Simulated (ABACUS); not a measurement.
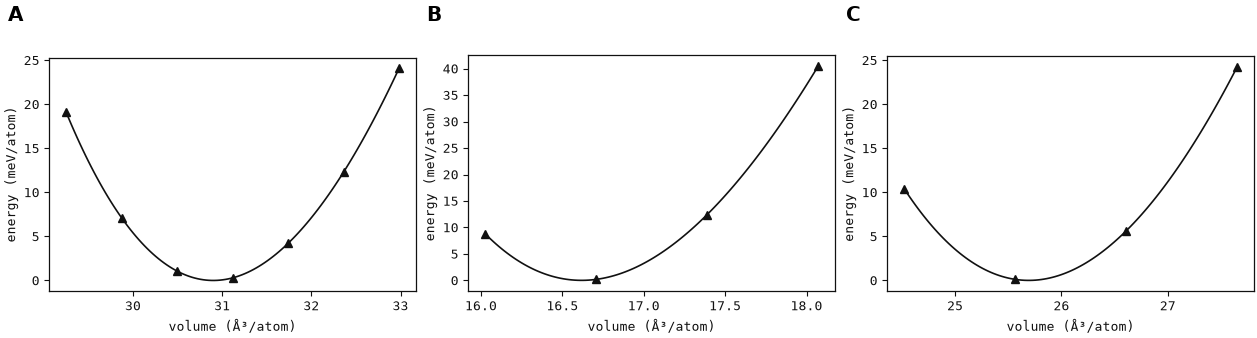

Each panel shows the energy against volume for one of these solids: Ag, Fm-3m (No. 225); Bi, Im-3m (No. 229); PbS, Fm-3m (No. 225).

Calculation (ABACUS 3.10.1): DFT in plane waves or numerical atomic orbitals with pseudopotentials, no spin polarisation; energies at scaled volumes of the given cell, shape and fractions fixed, counted from the fit's minimum, third-order Birch-Murnaghan fit. Level: PBEsol.

**Match the panels to the solids.**

A is Bi (energy from 0.29 meV/atom to 24.08 meV/atom, V0 30.9 Å³/atom, B0 62.4 GPa); B is Ag (energy from 0.18 meV/atom to 40.46 meV/atom, V0 16.62 Å³/atom, B0 123 GPa); C is PbS (energy from 0.12 meV/atom to 24.23 meV/atom, V0 25.69 Å³/atom, B0 58.2 GPa).

For Bi, limits of the calculation: home made orbitals; spin-orbit coupling left out, heavy elements.

For PbS, limits of the calculation: spin-orbit coupling left out, heavy elements.

Run times: 18 timed runs behind this (PBEsol equation of state) needed 2.3 to 17 s of wall time each (median 3 s), on 4 MPI ranks of Intel Xeon Platinum 8259CL (Skylake/Cascade Lake) or Intel Xeon Platinum 8488C (Sapphire Rapids). The hosts were shared, so the times are rough.
